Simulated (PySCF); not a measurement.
## What a change does: single-point calculation on SbAs

System: SbAs (2 atoms in the cell).
Method of run 1: Kohn-Sham DFT of a periodic cell in Gaussian orbitals, PBE, DZVP-MOLOPT-SR/GTH-PBE, no spin polarisation (PySCF 2.14.0).

The structure derives from an entry of the Crystallography Open Database. Its volume is 0.94 times that of the source entry. Text and figures count atoms from 1; the logs count them from 0 in places.

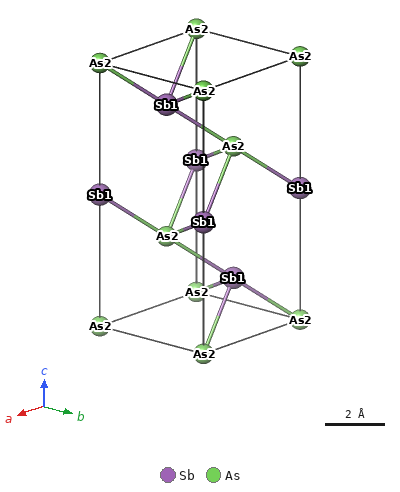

**Figure 1.** The structure (ball-and-stick view of the cell 3 times as large as that of the calculation, set on its symmetry axes, seen at an oblique angle; atoms are numbered from 1 in the order of the input).

The input, run 1:
```python
import json
import numpy as np
from pyscf.pbc import gto, scf, dft, df

cell = gto.Cell()
cell.a = '''
  1.9716619403    1.1383395520    3.5385915534
 -1.9716619403    1.1383395520    3.5385915534
  0.0000000000   -2.2766791040    3.5385915534'''
cell.atom = '''
Sb   0.0000000000    0.0000000000    5.3078873301
As   0.0000000000    0.0000000000    0.0000000000'''
cell.unit = 'A'
cell.basis = 'DZVP-MOLOPT-SR-GTH-q5'
cell.pseudo = 'GTH-PBE-q5'
cell.ke_cutoff = 50  # hartree
cell.exp_to_discard = 0.02
cell.precision = 1e-08
cell.space_group_symmetry = True
cell.symmorphic = False
cell.max_memory = 2940  # MB
cell.verbose = 4
cell.build()

res = {}
kpts = cell.make_kpts([8, 8, 8], space_group_symmetry=True, time_reversal_symmetry=True)
cell.space_group_symmetry = False  # the mesh holds the operations; no search on the supercells of the integral code
mf = dft.KRKS(cell, kpts, xc='pbe')
mf = mf.multigrid_numint()
mf = mf.smearing(sigma=0.00183747, method='fermi')  # hartree
mf.conv_tol = 1e-07
mf.max_cycle = 60

mf.kernel()
res.update(converged=bool(mf.converged), e_tot=mf.e_tot, nelec=cell.nelectron, nao=cell.nao, mesh=list(map(int, cell.mesh)), a=cell.lattice_vectors().tolist(), coords=cell.atom_coords().tolist(),
           mo_energy=[np.real(x).tolist() for x in mf.mo_energy], mo_occ=[np.real(x).tolist() for x in mf.mo_occ])
res.update(e_free=mf.e_free, e_zero=mf.e_zero)
res.update(kpts=kpts.kpts_scaled_ibz.tolist(), weights=kpts.weights_ibz.tolist())
res['parts'] = {k: float(np.real(v)) for k, v in mf.scf_summary.items() if np.isscalar(v)}
json.dump(res, open('results.json', 'w'))
if not mf.converged:
    raise SystemExit('SCF not converged')

print('levels (eV)')
for i, kp in enumerate(res['kpts'][:40]):
    print('k %7.4f %7.4f %7.4f  ' % tuple(kp), ' '.join('%.3f' % (x * 27.211386) for x in res['mo_energy'][i][:10]))

mf = mf.to_khf()  # unfold to the whole mesh
kpts = mf.kpts
# Mulliken populations
dm, s = np.asarray(mf.make_rdm1()), np.asarray(mf.get_ovlp())
sites = cell.aoslice_by_atom()[:, 2:]
tot = np.einsum('kij,kji->i', dm, s).real / len(kpts)
res['mulliken'] = [cell.atom_charge(i) - tot[a0:a1].sum() for i, (a0, a1) in enumerate(sites)]
print('Mulliken charges', np.round(res['mulliken'], 5))
res['done'] = True
json.dump(res, open('results.json', 'w'))
```

Command:
```bash
OMP_NUM_THREADS=2 python -u run.py > log
```

Hardware: 2 threads of Intel Xeon @ 2.50GHz (Skylake/Cascade Lake), 189 GiB of memory available, shared host.

Output, shortened to warnings, some set-up lines, iterations and results (run 1):
```
k-points in IBZ                         weights
[...]
cycle= 1 E= -11.8220716370847  delta_E= -0.0744  |g|= 1.01  |ddm|= 21.4
cycle= 2 E= -11.7953360658458  delta_E= 0.0267  |g|= 1.78  |ddm|= 13.5
cycle= 3 E= -11.8353943746628  delta_E= -0.0401  |g|= 0.0279  |ddm|= 9.79
cycle= 4 E= -11.8354037060057  delta_E= -9.33e-06  |g|= 0.0037  |ddm|= 0.212
cycle= 5 E= -11.8354034146626  delta_E= 2.91e-07  |g|= 0.000525  |ddm|= 0.0462
cycle= 6 E= -11.8354034696024  delta_E= -5.49e-08  |g|= 9.55e-06  |ddm|= 0.00525
    sigma = 0.00183747  Optimized mu = 0.292222477937  entropy = 0.115945690806
nelec by numeric integration = 10.00000000000177
    Total E(T) = -11.8354034678297  Free energy = -11.8356165145581  E0 = -11.8355099911939
Extra cycle  E= -11.8354034678297  delta_E= 1.77e-09  |g|= 1.32e-05  |ddm|= 0.000141
converged SCF energy = -11.8354034678297
levels (eV)
k  0.0000  0.0000  0.0000   -5.947 3.112 5.305 6.597 6.597 11.740 11.740 12.238 12.962 14.114
k  0.5000  0.0000  0.0000   -3.364 -2.161 6.468 6.990 6.997 7.745 7.963 8.560 17.713 18.816
k  0.5000  0.5000  0.0000   -3.239 0.135 1.492 3.536 4.365 11.038 13.703 14.005 15.642 18.255
k  0.5000  0.5000  0.5000   -3.683 -2.643 7.325 7.325 8.209 8.209 8.620 9.454 17.791 19.491
k  0.6250  0.0000  0.0000   -4.230 -1.008 6.019 6.755 7.424 8.051 8.333 9.090 16.199 17.900
k  0.6250  0.3750  0.0000   -2.879 -1.112 2.015 4.184 4.884 11.322 11.757 13.919 14.885 18.252
k  0.6250  0.5000  0.0000   -3.322 -0.247 2.013 3.756 4.549 11.712 12.780 13.208 14.831 19.421
k  0.6250  0.5000  0.3750   -3.318 -2.169 4.185 4.463 8.096 8.536 12.365 12.856 15.698 16.205
k  0.6250  0.5000  0.5000   -3.699 -2.299 5.526 6.267 6.922 9.557 10.273 11.244 15.890 18.460
k  0.6250  0.6250  0.0000   -3.904 0.269 2.872 3.779 4.604 11.336 13.269 13.376 13.854 18.005
k  0.6250  0.6250  0.3750   -3.302 -1.959 3.143 5.741 6.274 10.186 11.242 13.829 15.241 17.253
k  0.6250  0.6250  0.5000   -3.981 -1.936 5.056 6.901 7.692 8.753 9.652 11.812 16.427 17.318
k  0.6250  0.6250  0.6250   -4.456 -1.571 7.053 7.053 8.234 8.755 8.755 9.909 16.440 17.297
k  0.7500  0.0000  0.0000   -5.171 0.718 5.671 6.581 7.132 9.323 9.489 10.108 14.713 15.803
k  0.7500  0.2500  0.0000   -3.918 -0.753 3.461 6.058 6.602 8.359 9.186 13.334 15.491 16.477
k  0.7500  0.3750  0.0000   -3.054 -1.601 3.014 5.026 5.674 9.503 10.349 13.549 16.304 17.023
k  0.7500  0.3750  0.3750   -2.961 -1.380 1.981 4.937 5.057 11.543 12.254 13.081 14.711 18.840
k  0.7500  0.5000  0.0000   -3.438 -1.048 3.345 4.385 5.179 10.625 11.485 12.962 13.994 18.867
k  0.7500  0.5000  0.2500   -2.752 -1.298 2.430 2.485 7.938 8.365 13.864 14.160 15.407 15.494
k  0.7500  0.5000  0.3750   -3.079 -1.468 2.619 3.544 6.776 10.047 13.029 14.267 14.403 16.994
k  0.7500  0.5000  0.5000   -3.604 -1.474 3.531 5.228 5.432 11.373 12.125 13.343 13.547 19.074
k  0.7500  0.6250  0.0000   -4.324 0.150 4.188 4.294 5.071 11.464 12.109 12.328 12.724 18.644
k  0.7500  0.6250  0.2500   -2.951 -1.294 2.322 3.510 6.639 9.631 12.809 13.582 14.126 17.628
k  0.7500  0.6250  0.3750   -3.189 -1.535 2.675 4.009 7.888 8.632 12.750 13.835 15.354 15.739
k  0.7500  0.6250  0.5000   -3.992 -1.280 4.038 5.026 7.359 9.364 11.663 12.977 14.444 17.934
[...]
```

For run 2 the input was changed thus:
```diff
-  1.9716619403    1.1383395520    3.5385915534
- -1.9716619403    1.1383395520    3.5385915534
-  0.0000000000   -2.2766791040    3.5385915534'''
+  2.0392365900    1.1773537942    3.6598694864
+ -2.0392365900    1.1773537942    3.6598694864
+  0.0000000000   -2.3547075884    3.6598694864'''
-Sb   0.0000000000    0.0000000000    5.3078873301
+Sb   0.0000000000    0.0000000000    5.4898042296
```

Predict how the results change.

With the same functional and potentials, run 2 lies 6.2 meV per atom lower. The volume per atom goes from 23.83 to 26.36 Å³. The SCF takes 7 iterations against 6.

Output, shortened to warnings, some set-up lines, iterations and results (run 2):
```
k-points in IBZ                         weights
[...]
cycle= 1 E= -11.8181662438222  delta_E= -0.13  |g|= 1.16  |ddm|= 20.3
cycle= 2 E= -11.7596042975673  delta_E= 0.0586  |g|= 2.46  |ddm|= 15.7
cycle= 3 E= -11.835778791492  delta_E= -0.0762  |g|= 0.0311  |ddm|= 11.9
cycle= 4 E= -11.8357921551043  delta_E= -1.34e-05  |g|= 0.00269  |ddm|= 0.217
cycle= 5 E= -11.8357916028441  delta_E= 5.52e-07  |g|= 0.000552  |ddm|= 0.0376
cycle= 6 E= -11.8357917225616  delta_E= -1.2e-07  |g|= 1.8e-05  |ddm|= 0.00579
cycle= 7 E= -11.83579172096  delta_E= 1.6e-09  |g|= 4.17e-07  |ddm|= 0.000152
    sigma = 0.00183747  Optimized mu = 0.244309263565  entropy = 0.153857703998
nelec by numeric integration = 10.000000000002208
    Total E(T) = -11.8357917209769  Free energy = -11.8360744298923  E0 = -11.8359330754346
Extra cycle  E= -11.8357917209769  delta_E= -1.69e-11  |g|= 6.37e-07  |ddm|= 7.8e-06
converged SCF energy = -11.8357917209769
levels (eV)
k  0.0000  0.0000  0.0000   -6.409 1.267 4.312 5.464 5.464 10.094 10.094 10.567 12.076 13.128
k  0.5000 -0.0000  0.0000   -4.161 -2.964 5.429 5.835 5.902 6.553 6.622 7.042 16.280 17.593
k  0.5000  0.5000  0.0000   -4.104 -1.168 0.946 2.757 3.502 10.453 11.758 12.042 13.418 16.657
k  0.5000  0.5000  0.5000   -4.425 -3.376 6.189 6.189 6.960 6.960 7.113 7.785 16.188 17.989
k  0.6250  0.0000  0.0000   -4.887 -2.008 5.002 5.662 6.076 6.801 7.102 7.602 15.088 16.407
k  0.6250  0.3750  0.0000   -3.796 -2.126 1.418 3.349 3.895 9.757 10.004 12.827 12.940 16.656
k  0.6250  0.5000  0.0000   -4.158 -1.447 1.388 2.957 3.638 10.749 11.142 11.453 12.726 17.661
k  0.6250  0.5000  0.3750   -4.130 -2.977 3.314 3.542 6.767 7.159 10.593 10.975 14.532 15.038
k  0.6250  0.5000  0.5000   -4.435 -3.091 4.513 5.226 5.653 8.173 8.672 9.506 14.711 16.917
k  0.6250  0.6250  0.0000   -4.632 -1.036 2.121 2.972 3.715 10.707 11.410 11.482 11.875 16.426
k  0.6250  0.6250  0.3750   -4.113 -2.817 2.396 4.756 5.065 8.703 9.464 11.919 14.157 15.814
k  0.6250  0.6250  0.5000   -4.670 -2.791 4.084 5.811 6.378 7.426 8.017 10.101 15.112 16.161
k  0.6250  0.6250  0.6250   -5.079 -2.469 5.922 5.922 6.671 7.471 7.471 8.288 15.093 16.051
k  0.7500 -0.0000  0.0000   -5.716 -0.566 4.668 5.481 5.768 7.982 8.152 8.595 13.724 14.557
k  0.7500  0.2500  0.0000   -4.623 -1.837 2.714 5.063 5.420 7.082 7.633 11.574 14.179 15.433
k  0.7500  0.3750  0.0000   -3.915 -2.520 2.295 4.115 4.586 8.119 8.718 11.675 15.001 15.700
k  0.7500  0.3750  0.3750   -3.862 -2.331 1.386 3.975 4.024 9.921 10.544 12.142 12.685 17.235
k  0.7500  0.5000  0.0000   -4.229 -2.070 2.563 3.529 4.159 9.130 9.819 11.082 12.968 17.403
k  0.7500  0.5000  0.2500   -3.694 -2.290 1.785 1.841 6.624 6.994 12.146 12.465 13.869 14.089
k  0.7500  0.5000  0.3750   -3.946 -2.409 1.929 2.744 5.563 8.513 11.612 12.403 12.801 15.650
k  0.7500  0.5000  0.5000   -4.366 -2.405 2.724 4.284 4.303 9.776 10.377 11.474 12.502 17.525
k  0.7500  0.6250  0.0000   -4.980 -1.101 3.338 3.411 4.096 9.829 10.379 10.794 11.654 17.105
k  0.7500  0.6250  0.2500   -3.849 -2.270 1.683 2.718 5.446 8.174 11.327 11.887 12.607 16.243
k  0.7500  0.6250  0.3750   -4.022 -2.484 2.008 3.146 6.578 7.237 10.917 12.006 14.185 14.528
k  0.7500  0.6250  0.5000   -4.685 -2.253 3.187 4.060 6.083 7.935 9.873 11.255 13.317 16.475
[...]
```

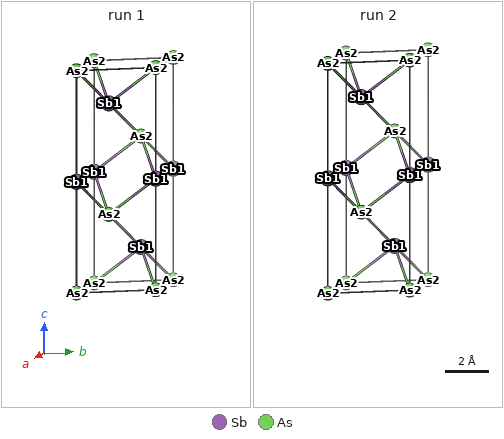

**Figure 2.** The two input geometries at one scale (ball-and-stick view of the cell 3 times as large as that of the calculation, set on its symmetry axes, seen slightly off an axis). No atom moves by more than 0.005 Å relative to the cell. The drawn cell changes as follows: a = b 3.943 → 4.078 Å (+3.4 %), c 10.616 → 10.980 Å (+3.4 %); the volume changes by +10.6 %. Among the contacts that change: Sb1–As2 2.883 → 2.982 Å.

The two runs side by side:

| quantity | run 1 | run 2 |
| --- | --- | --- |
| outcome | converged | converged |
| free energy per atom (eV) | −161.0318 | −161.0380 |
| energy per atom, smearing taken to zero (eV) | −161.0303 | −161.0361 |
| gap on the mesh (eV) | 0.00 | 0.00 |
| volume per atom (Å³) | 23.83 | 26.36 |
| SCF iterations | 6 | 7 |
| irreducible k-points | 65 | 65 |
| basis functions | 26 | 26 |
| wall time (shared host) | 3.5 min | 4.7 min |
